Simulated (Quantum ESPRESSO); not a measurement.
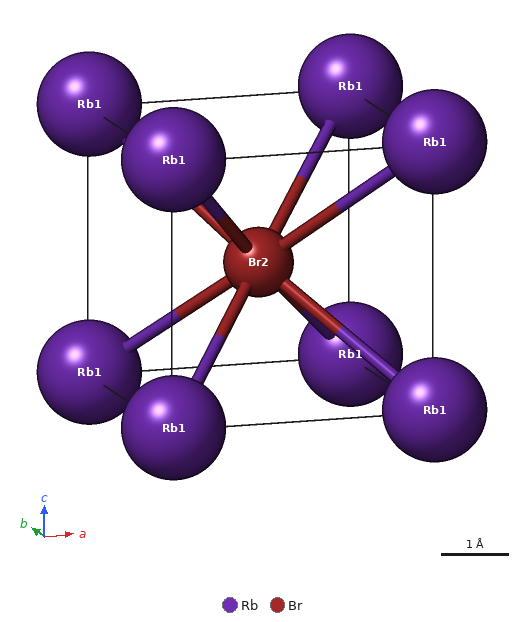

Fig. 1: The structure (ball-and-stick view of the cell of the calculation, seen slightly off an axis; atoms are numbered from 1 in the order of the input). An atom can appear more than once, as a periodic image.

**RbBr: fields calculation (part 1 of 2)**

RbBr (P1, 2 atoms in the cell), computed with Kohn-Sham DFT of a periodic cell, vdW-DF, GBRV 1.5 PBEsol, no spin polarisation (Quantum ESPRESSO 7.5).

The structure derives from a Materials Project entry.

### Log
```
This program is part of the open-source Quantum ESPRESSO suite
     for quantum simulation of materials; please cite
         "P. Giannozzi et al., J. Phys.:Condens. Matter 21 395502 (2009);
         "P. Giannozzi et al., J. Phys.:Condens. Matter 29 465901 (2017);
         "P. Giannozzi et al., J. Chem. Phys. 152 154105 (2020);
          URL
     in publications or presentations arising from this work. More details at

     IMPORTANT: XC functional enforced from input :
     Exchange-correlation= VDW-DF
                           (   1   4   4   0   1   0   0)
     Any further DFT definition will be discarded
     Please, verify this is what you really want

     G-vector sticks info
     --------------------
     sticks:   dense  smooth     PW     G-vecs:    dense   smooth      PW
     Sum        1749     877    261                54795    19381    3119

     Using Slab Decomposition

     bravais-lattice index     =            0
     lattice parameter (alat)  =       7.7972  a.u.
     unit-cell volume          =     474.0331 (a.u.)^3
     number of atoms/cell      =            2
     number of atomic types    =            2
     number of electrons       =        16.00
     number of Kohn-Sham states=           14
     kinetic-energy cutoff     =      45.0000  Ry
     charge density cutoff     =     360.0000  Ry
     scf convergence threshold =      4.0E-10
     mixing beta               =       0.5000
     number of iterations used =            8  plain     mixing
     Exchange-correlation= VDW-DF
                           (   1   4   4   0   1   0   0)

     celldm(1)=   7.797156  celldm(2)=   0.000000  celldm(3)=   0.000000
     celldm(4)=   0.000000  celldm(5)=   0.000000  celldm(6)=   0.000000

     crystal axes: (cart. coord. in units of alat)
               a(1) = (   1.000000   0.000000   0.000000 )
               a(2) = (   0.000000   1.000000   0.000000 )
               a(3) = (   0.000000   0.000000   1.000000 )

     reciprocal axes: (cart. coord. in units 2 pi/alat)
               b(1) = (  1.000000  0.000000  0.000000 )
               b(2) = (  0.000000  1.000000  0.000000 )
               b(3) = (  0.000000  0.000000  1.000000 )

     PseudoPot. # 1 for Rb read from file:
     rb_pbesol_v1.uspp.F.UPF
     Pseudo is Ultrasoft + core correction, Zval =  9.0
     Generated by new atomic code, or converted to UPF format
     Using radial grid of  881 points,  6 beta functions with:
                l(1) =   0
                l(2) =   0
                l(3) =   1
                l(4) =   1
                l(5) =   2
                l(6) =   2
     Q(r) pseudized with  8 coefficients,  rinner =    1.900   1.900   1.900
                                                       1.900   1.900

     PseudoPot. # 2 for Br read from file:
     br_pbesol_v1.4.uspp.F.UPF
     Pseudo is Ultrasoft + core correction, Zval =  7.0
     Generated by new atomic code, or converted to UPF format
     Using radial grid of  879 points,  6 beta functions with:
                l(1) =   0
                l(2) =   0
                l(3) =   1
                l(4) =   1
                l(5) =   2
                l(6) =   2
     Q(r) pseudized with  8 coefficients,  rinner =    1.200   1.200   1.200
                                                       1.200   1.200

     atomic species   valence    mass     pseudopotential
     Rb                9.00    85.46780     Rb( 1.00)
     Br                7.00    79.90400     Br( 1.00)

     No symmetry found

   Cartesian axes

     site n.     atom                  positions (alat units)
         1        Rb     tau(   1) = (   0.0053000   0.9958349   0.0100702  )
         2        Br     tau(   2) = (   0.4947000   0.5041651   0.4899298  )

     number of k points=   172  Fermi-Dirac smearing, width (Ry)=  0.0037

     Number of k-points >= 100: set verbosity='high' to print them.

     Dense  grid:    54795 G-vectors     FFT dimensions: (  48,  48,  48)

     Smooth grid:    19381 G-vectors     FFT dimensions: (  36,  36,  36)

     Initial potential from superposition of free atoms

     starting charge      15.4942, renormalised to      16.0000

     negative rho (up, down):  7.112E-02 0.000E+00

     %%%%%%%%%%%%%%%%%%%%%%%%%%%%%%%%%%%%%%%%%%%%%%%%%%%%%%%%%%%%%%%%%%%%%%%%
     %                                                                      %
     % You are using vdW-DF, which was implemented by the Thonhauser group. %
     % Please cite the following two papers that made this development      %
     % possible and the two reviews that describe the various versions:     %
     %                                                                      %
     %   T. Thonhauser et al., PRL 115, 136402 (2015).                      %
     %   T. Thonhauser et al., PRB 76, 125112 (2007).                       %
     %   K. Berland et al., Rep. Prog. Phys. 78, 066501 (2015).             %
     %   D.C. Langreth et al., J. Phys.: Condens. Matter 21, 084203 (2009). %
     %                                                                      %
     % If you are calculating stress with vdW-DF, please also cite:         %
     %                                                                      %
     %   R. Sabatini et al., J. Phys.: Condens. Matter 24, 424209 (2012).   %
     %                                                                      %
     %%%%%%%%%%%%%%%%%%%%%%%%%%%%%%%%%%%%%%%%%%%%%%%%%%%%%%%%%%%%%%%%%%%%%%%%

     %%%%%%%%%%%%%%%%%%%%%%%%%%%%%%%%%%%%%%%%%%%%%%%%%%%%%%%%%%%%%%%%%%%%%%%%
     %                                                                      %
     %  vdW-DF NEWS:                                                        %
     %                                                                      %
     %  * vdW-DF3 is now available. DOI: 10.1021/acs.jctc.0c00471           %
     %    use with input_dft = 'vdW-DF3-opt1' or 'vdW-DF3-opt2'             %
     %                                                                      %
     %  * Unscreened and range-separated hybrid vdW-DF-cx functionals       %
     %    DOI: 10.1063/1.4986522 and 10.1088/1361-648X/ac2ad2               %
     %    use with input_dft = 'vdW-DF-cx0'    and 'vdW-DF-ahcx'            %
     %  * Unscreened and range-separated hybrid vdW-DF2-b86r functionals    %
     %    DOI: 10.1063/1.4986522 and DOI: 10.1103/PhysRevX.12.041003        %
     %    use with input_dft = 'vdW-DF2-br0' and 'vdW-DF2-ahbr'             %
     %                                                                      %
     %%%%%%%%%%%%%%%%%%%%%%%%%%%%%%%%%%%%%%%%%%%%%%%%%%%%%%%%%%%%%%%%%%%%%%%%

     Starting wfcs are   14 randomized atomic wfcs

     Self-consistent Calculation

     iteration #  1     ecut=    45.00 Ry     beta= 0.50
     Davidson diagonalization with overlap
     ethr =  1.00E-02,  avg # of iterations =  4.9

     Threshold (ethr) on eigenvalues was too large:
     Diagonalizing with lowered threshold

     Davidson diagonalization with overlap
     ethr =  4.59E-04,  avg # of iterations =  4.1

     negative rho (up, down):  6.886E-02 0.000E+00

     total energy              =     -94.96818946 Ry
     estimated scf accuracy    <       0.07580965 Ry

     iteration #  2     ecut=    45.00 Ry     beta= 0.50
     Davidson diagonalization with overlap
     ethr =  4.74E-04,  avg # of iterations =  2.0

     negative rho (up, down):  6.880E-02 0.000E+00

     total energy              =     -94.98023004 Ry
     estimated scf accuracy    <       0.00487148 Ry

     iteration #  3     ecut=    45.00 Ry     beta= 0.50
     Davidson diagonalization with overlap
     ethr =  3.04E-05,  avg # of iterations =  5.6

     negative rho (up, down):  6.880E-02 0.000E+00

     total energy              =     -94.98061873 Ry
     estimated scf accuracy    <       0.00072606 Ry

     iteration #  4     ecut=    45.00 Ry     beta= 0.50
     Davidson diagonalization with overlap
     ethr =  4.54E-06,  avg # of iterations =  5.6

     negative rho (up, down):  6.863E-02 0.000E+00

     total energy              =     -94.98075352 Ry
     estimated scf accuracy    <       0.00005554 Ry

     iteration #  5     ecut=    45.00 Ry     beta= 0.50
     Davidson diagonalization with overlap
     ethr =  3.47E-07,  avg # of iterations =  2.9

     negative rho (up, down):  6.856E-02 0.000E+00

     total energy              =     -94.98076448 Ry
     estimated scf accuracy    <       0.00000304 Ry

     iteration #  6     ecut=    45.00 Ry     beta= 0.50
     Davidson diagonalization with overlap
     ethr =  1.90E-08,  avg # of iterations =  5.6

     negative rho (up, down):  6.841E-02 0.000E+00

     total energy              =     -94.98076759 Ry
     estimated scf accuracy    <       0.00000038 Ry

     iteration #  7     ecut=    45.00 Ry     beta= 0.50
     Davidson diagonalization with overlap
     ethr =  2.39E-09,  avg # of iterations =  4.1

     negative rho (up, down):  6.838E-02 0.000E+00

     total energy              =     -94.98076773 Ry
     estimated scf accuracy    <       0.00000004 Ry

     iteration #  8     ecut=    45.00 Ry     beta= 0.50
     Davidson diagonalization with overlap
     ethr =  2.60E-10,  avg # of iterations =  4.4

     negative rho (up, down):  6.838E-02 0.000E+00

     total energy              =     -94.98076776 Ry
     estimated scf accuracy    <          6.8E-09 Ry

     iteration #  9     ecut=    45.00 Ry     beta= 0.50
     Davidson diagonalization with overlap
     ethr =  4.26E-11,  avg # of iterations =  3.0

     negative rho (up, down):  6.837E-02 0.000E+00

     total energy              =     -94.98076776 Ry
     estimated scf accuracy    <          9.6E-10 Ry

     iteration # 10     ecut=    45.00 Ry     beta= 0.50
     Davidson diagonalization with overlap
     ethr =  5.98E-12,  avg # of iterations =  4.8

     negative rho (up, down):  6.837E-02 0.000E+00

     End of self-consistent calculation

     Number of k-points >= 100: set verbosity='high' to print the bands.

     the Fermi energy is     4.5012 ev

!    total energy              =     -94.98076776 Ry
     estimated scf accuracy    <          1.6E-11 Ry
     smearing contrib. (-TS)   =      -0.00000000 Ry
     internal energy E=F+TS    =     -94.98076776 Ry

     The total energy is F=E-TS. E is the sum of the following terms:
     one-electron contribution =     -13.25039728 Ry
     hartree contribution      =      12.41398988 Ry
     xc contribution           =     -33.89963223 Ry
     ewald contribution        =     -60.24472814 Ry

     convergence has been achieved in  10 iterations

     negative rho (up, down):  6.837E-02 0.000E+00

     Forces acting on atoms (cartesian axes, Ry/au):

     atom    1 type  1   force =    -0.00188508    0.00148354   -0.00354501
     atom    2 type  2   force =     0.00188508   -0.00148354    0.00354501

     Total force =     0.006053     Total SCF correction =     0.000001

     Computing stress (Cartesian axis) and pressure

     negative rho (up, down):  6.837E-02 0.000E+00
          total   stress  (Ry/bohr**3)                   (kbar)     P=       14.44
   0.00009851  -0.00000119   0.00000284           14.49       -0.17        0.42
  -0.00000119   0.00009870  -0.00000224           -0.17       14.52       -0.33
   0.00000284  -0.00000224   0.00009725            0.42       -0.33       14.31

=------------------------------------------------------------------------------=
   JOB DONE.
=------------------------------------------------------------------------------=
```

### File pp_density.out
```
This program is part of the open-source Quantum ESPRESSO suite
     for quantum simulation of materials; please cite
         "P. Giannozzi et al., J. Phys.:Condens. Matter 21 395502 (2009);
         "P. Giannozzi et al., J. Phys.:Condens. Matter 29 465901 (2017);
         "P. Giannozzi et al., J. Chem. Phys. 152 154105 (2020);
          URL
     in publications or presentations arising from this work. More details at

     ./tmp/pwscf.save/

     IMPORTANT: XC functional enforced from input :
     Exchange-correlation= VDW-DF
                           (   1   4   4   0   1   0   0)
     Any further DFT definition will be discarded
     Please, verify this is what you really want

     G-vector sticks info
     --------------------
     sticks:   dense  smooth     PW     G-vecs:    dense   smooth      PW
     Sum        1749     877    261                54795    19381    3119

     Using Slab Decomposition

     negative rho (up, down):  6.837E-02 0.000E+00
```

The Quantum ESPRESSO run behind this (2 atoms in its input) took 7.4 min of wall time on one thread of AMD EPYC 9R14 (Zen 4). The host was shared with other jobs.
